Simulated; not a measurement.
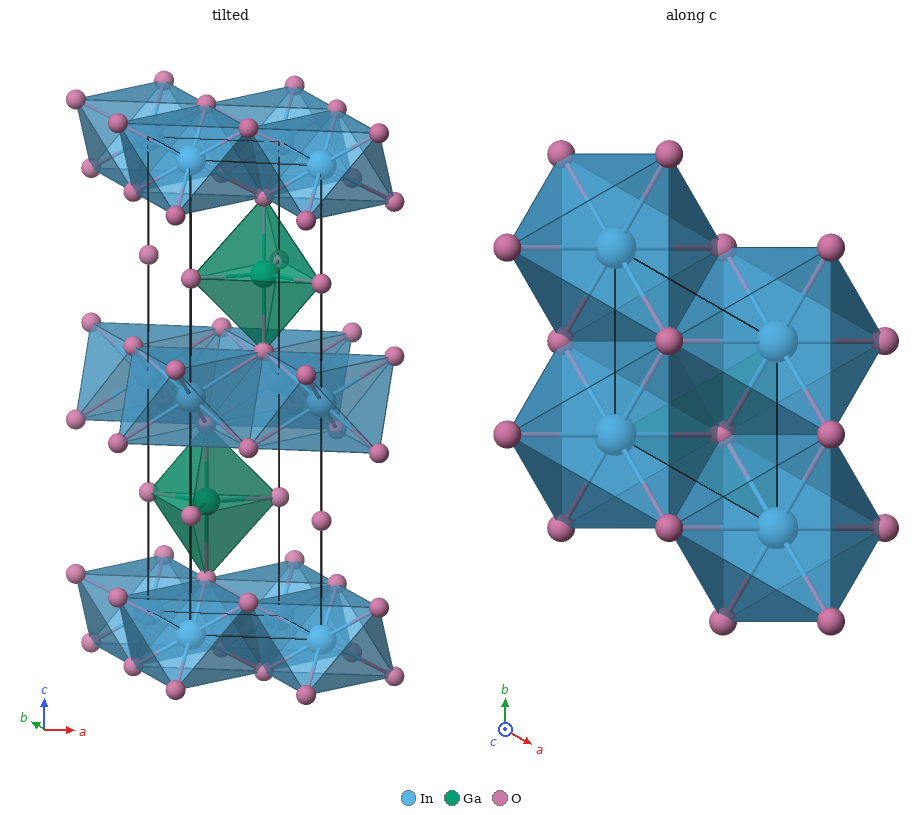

Crystal structure, polyhedral style, seen slightly off an axis and along the c axis. The parallelepiped is the conventional unit cell. Some neighbours outside the box are added. Cell: a = 3.365 Å, b = 3.365 Å, c = 12.208 Å, α = 90.00°, β = 90.00°, γ = 120.00°.

What is this?

- It has the composition InGaO3.
- Space group: P6_3/mmc (No. 194). Lattice: primitive hexagonal.
- The cell holds 10 atoms (2 In, 2 Ga, 6 O), Z = 2.
- The polyhedra are GaO5 trigonal bipyramids and InO6 octahedra; they share corners and edges.
- Each In atom has six O in a distorted octahedral arrangement at about 2.2 Å around it. The Ga atoms are each bonded to five O in a trigonal bipyramidal arrangement at about 1.9 Å. O takes two kinds of site: 4f with three In and one Ga in a distorted tetrahedral arrangement (about 2.2 Å to In, 2.0 Å to Ga); 2b with three Ga in a trigonal planar arrangement at about 1.9 Å.
- The bonds build a three-dimensional framework.

The structure comes from a structure as deposited in the Crystallography Open Database. Earlier steps of the study may have refined or changed the cell and positions. It was run through an electronic-structure code as a DFT input.

Cost: the run behind this (10 atoms in its input) needed 5.3 min of wall time on 2 threads of Arm Neoverse V2. The command was `dft run input.yaml --threads 2 --pin off --max-ram 5120MiB --backend cpu --events-out ev --progress --plain --runs-dir out`. The host was shared, so the time is rough. The program was a development build.
